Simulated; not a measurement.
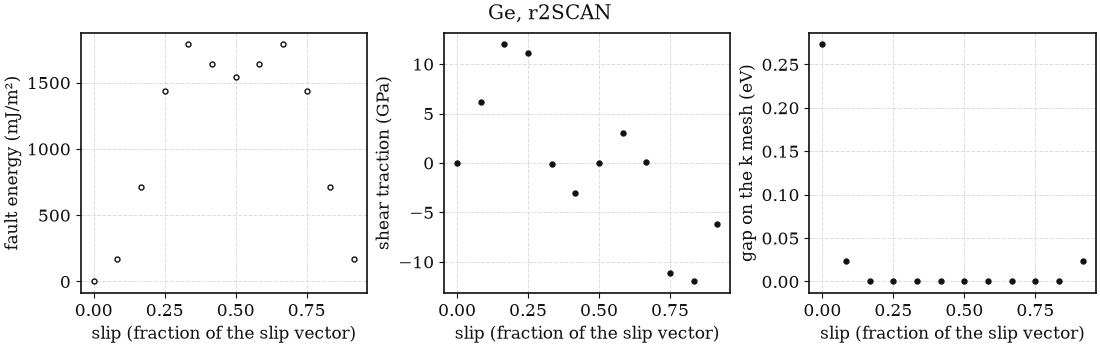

Fault energy, shear traction and gap on the k mesh against slip for Ge, space group P6_3/mmc (No. 194).

The points at slip 0.5833, 0.6667, 0.75, 0.8333 and 0.9167 follow from computed ones by symmetry.

The highest fault energy among the points, a lower bound to the barrier to rigid slip along this vector, is 1790 mJ/m² at slip 0.333; a local minimum of 1540 mJ/m² at slip 0.5 lies on this line, which needn't make it a metastable fault. The shear traction goes from 0.00 GPa at slip 0.0000 to −6.16 GPa at 0.9167, not monotonically, with a high of 11.99 GPa at 0.1667 and a low of −11.99 GPa at 0.8333. The gap on the k mesh is closed at 9 of the 12 points and is largest, 0.273 eV, at 0.0000. The spacing at cut is 2.48 Å.

Computed with an electronic-structure code: rigid slide of a crystal across a plane by tilting cell vector c, one fault a cell, unrelaxed, by plane-wave density functional theory with PAW datasets, free energies less that of the undisturbed cell; scalar-relativistic. Level: r2SCAN, no spin polarisation.

- wave cutoff: 500 eV
- k mesh: 10×10×3
- occupations: Gaussian
- smearing width: 0.03 eV
- k shift: (0, 0, 0) (mesh steps)
- start: relaxed
- height of the cut: 0 (fraction of cell vector c)
- slip vector: (1, 1) (multiples of cell vectors a and b)

The given structure:
```xyz
8
Lattice="-4.0035 0.0000 0.0000 -2.0017 -3.4671 0.0000 0.0000 0.0000 13.1527" Properties=species:S:1:pos:R:3 pbc="T T T"
Ge   -2.0017   -3.4671    2.0628
Ge    0.0000    0.0000    4.5135
Ge    0.0000    0.0000    8.6391
Ge   -2.0017   -3.4671   11.0898
Ge   -2.0017   -1.1557    1.2379
Ge   -4.0035   -2.3114    5.3384
Ge   -4.0035   -2.3114    7.8142
Ge   -2.0017   -1.1557   11.9148
```

Limits of the calculation: narrow smearing for a metal; odd k mesh can miss points on the zone edge.

Timing: 7 of the runs behind this (r2SCAN single point; inputs of 8 atoms) needed 18 to 92 s of wall time each (median 72 s), on 2 threads of virtual AMD Turin (Zen 5). Launch command: `dft run input.yaml --threads 2 --pin off --max-ram 5120MiB --backend cpu --events-out ev --progress --plain --runs-dir out`. The hosts were shared, and the program was a development build.
